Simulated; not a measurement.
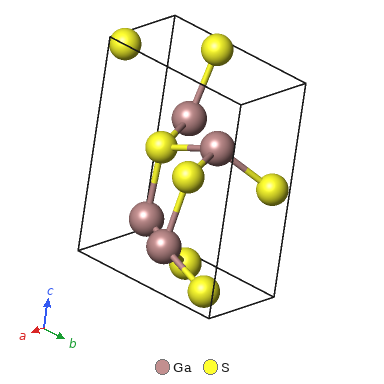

System: Ga₂S₃, space group Cc (No. 9). The picture shows the cell.

Input of the run:
```
crystal:
  lattice:
    - [5.4647382219, -3.1464610269, -1.38228e-05]
    - [5.4647382219, 3.1464610269, -1.38228e-05]
    - [-3.5758574427, 0.0, 5.9417330516]
  atoms:
    - { symbol: Ga, position: [0.6375711922, 0.4451486581, 0.1241404087] }
    - { symbol: Ga, position: [0.4451486581, 0.6375711922, 0.6241404087] }
    - { symbol: Ga, position: [0.2687237736, 0.1319193198, 0.1160829804] }
    - { symbol: Ga, position: [0.1319193198, 0.2687237736, 0.6160829804] }
    - { symbol: S, position: [0.9077461655, 0.0745477928, 0.9805691884] }
    - { symbol: S, position: [0.0745477928, 0.9077461655, 0.4805691884] }
    - { symbol: S, position: [0.4397930779, 0.2369242662, 0.5026678521] }
    - { symbol: S, position: [0.2369242662, 0.4397930779, 1.0026678521] }
    - { symbol: S, position: [0.5976469348, 0.758558819, 0.0093495704] }
    - { symbol: S, position: [0.758558819, 0.5976469348, 0.5093495704] }
basis:
  ecutwfc: 420
kpoints:
  mp_grid: { grid: [6, 6, 6] }
hamiltonian:
  xc: lda
scf:
  occupations: { method: fixed }
output:
  eigenvalues: true
phonons:
  method: dfpt
  dielectric: true
  rigid_motions: translations
  eigenvectors: true
```

Launched with:
```bash
dft run input.yaml --threads 2 --pin off --max-ram 6144MiB --backend cpu --events-out ev --progress --plain --runs-dir out
```

Computed with an electronic-structure code: Born effective charges by linear response at the zone centre, in units of the proton charge, Cartesian axes of the given cell; plane waves with PAW datasets. Level: LDA, no spin polarisation.

- wave cutoff: 420 eV
- k mesh: 6×6×6
- occupations: fixed
- pressure: 0 GPa

What does the calculation give for the mean Born effective charge of each atom? The cases: Ga 1; Ga 2; Ga 3; Ga 4; S 1; S 2; S 3; S 4; S 5; S 6.

Ga 3 and Ga 4 share the largest size, 2.60 e, and the charges add up to 0.00 e. S 3 and S 4 are equally anisotropic; for S 3: its diagonal components run from −2.23 to −0.94 e.

| atom | mean Born effective charge (e) | Born charge xx (e) | Born charge zz (e) |
| --- | --- | --- | --- |
| Ga 1 | 2.57 | 2.492 | 2.676 |
| Ga 2 | 2.57 | 2.492 | 2.676 |
| Ga 3 | 2.60 | 2.532 | 2.710 |
| Ga 4 | 2.60 | 2.532 | 2.710 |
| S 1 | −1.61 | −1.500 | −1.189 |
| S 2 | −1.61 | −1.500 | −1.189 |
| S 3 | −1.76 | −2.235 | −2.110 |
| S 4 | −1.76 | −2.235 | −2.110 |
| S 5 | −1.80 | −1.290 | −2.087 |
| S 6 | −1.80 | −1.290 | −2.087 |

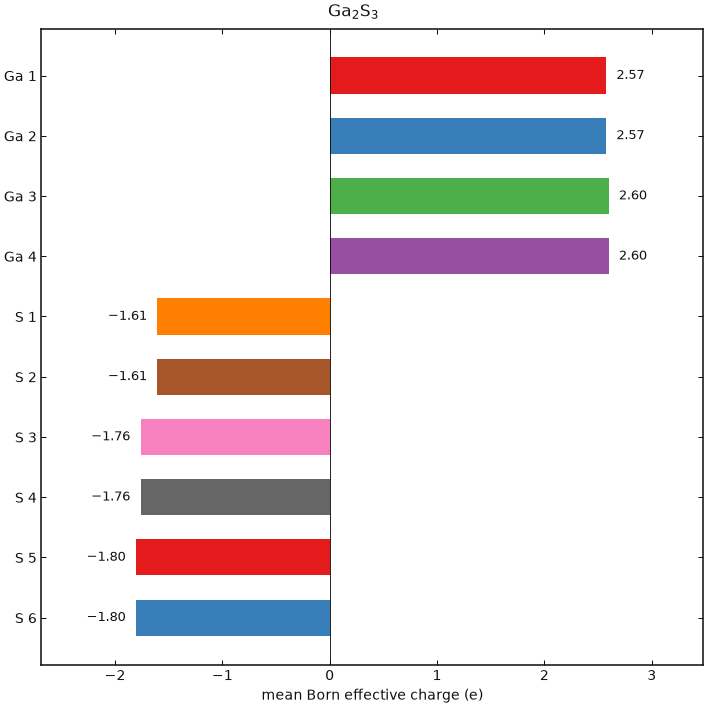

The LDA phonon run behind this took 35 min of wall time on 2 threads of Arm Neoverse V2, with a peak memory of 4.9 GiB. The host was shared with other jobs. The program was a development build.
